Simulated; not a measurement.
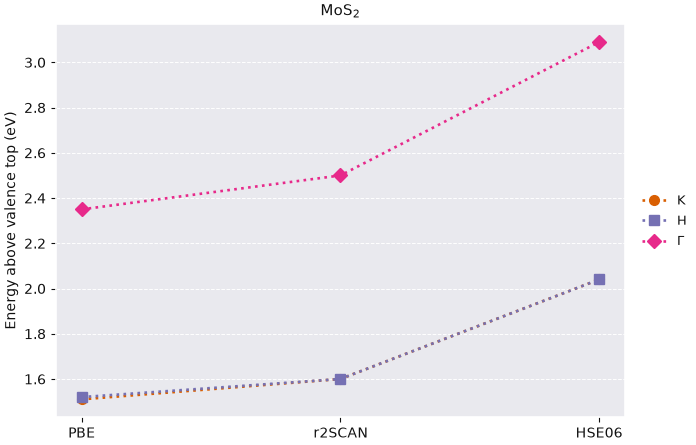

Lowest conduction level at each named k point, counted from the valence-band top at Γ, by several methods on one cell of MoS₂, space group Cmcm (No. 63), 6 atoms in the primitive cell, relaxed with r2SCAN+rVV10, then under −4.71 % uniaxial y strain; a = 3.17 Å, b = 3.06 Å, c = 12.44 Å, α = 90.00°, β = 90.00°, γ = 121.21°. All runs are without spin-orbit coupling and carry no moments. Points keep the names that they have in the unstrained cell. The names follow the standardised cell of this lattice; in reduced coordinates of the cell that was run, K is (0.333, 0.333, 0) and H is (0.333, 0.333, 0.5). The cell is at 8 GPa in PBE. The smallest gap lies off these points.

> Does HSE06 shift these levels rigidly from PBE?

The shifts are +0.53 eV at K, +0.52 eV at H and +0.74 eV at Γ, and at points that aren't plotted +0.74 eV (A), +0.67 eV (M) and +0.68 eV (L): over the named points that both runs hold, a spread of 0.22 eV on a mean of 0.65 eV, so one shift describes them only roughly.

> How do the methods rank at K?

From low to high: PBE 1.51, r2SCAN 1.60, HSE06 2.04 eV.

| method | program | K (eV) | H (eV) | Γ (eV) |
| --- | --- | --- | --- | --- |
| PBE | unnamed code | 1.51 | 1.52 | 2.35 |
| r2SCAN | unnamed code | 1.60 | 1.60 | 2.50 |
| HSE06 | unnamed code | 2.04 | 2.04 | 3.09 |

Settings. PBE: built-in PAW set, 12×12×2 k mesh, 420 eV cutoff, Fermi-Dirac smearing of 0.02 eV. r2SCAN: built-in PAW set, 12×12×2 k mesh, 500 eV cutoff, fixed occupations. HSE06: built-in PAW set, 6×6×2 k mesh, 420 eV cutoff, fixed occupations.

Spin-orbit coupling is left out, which matters for Mo. LDA, GGA and most meta-GGA functionals understate gaps. r2SCAN and HSE06: the PAW data sets were made with another functional. HSE06: the k mesh is thin for exact exchange. Over all k points computed the smallest gap is 0.97 eV in PBE, 1.09 eV in r2SCAN and 1.54 eV in HSE06, from the valence top at Γ to the conduction bottom at a point off the named ones. The names follow the standardised cell of this lattice; in reduced coordinates of the cell that was run, A is (0, 0, 0.5), M is (0.5, 0, 0) and L is (0.5, 0, 0.5).

Wall times with 6 atoms in the input: PBE single point, 4.7 s; r2SCAN single point, 11 s; HSE06 single point, 68 s. They ran on 4 threads of Arm Neoverse V1. Launch command: `dft run input.yaml --threads 4 --pin off --max-ram 4608MiB --backend cpu --events-out ev --progress --plain --runs-dir out`. Each time covers all that its run computed. The hosts were shared with other jobs. The program was a development build.
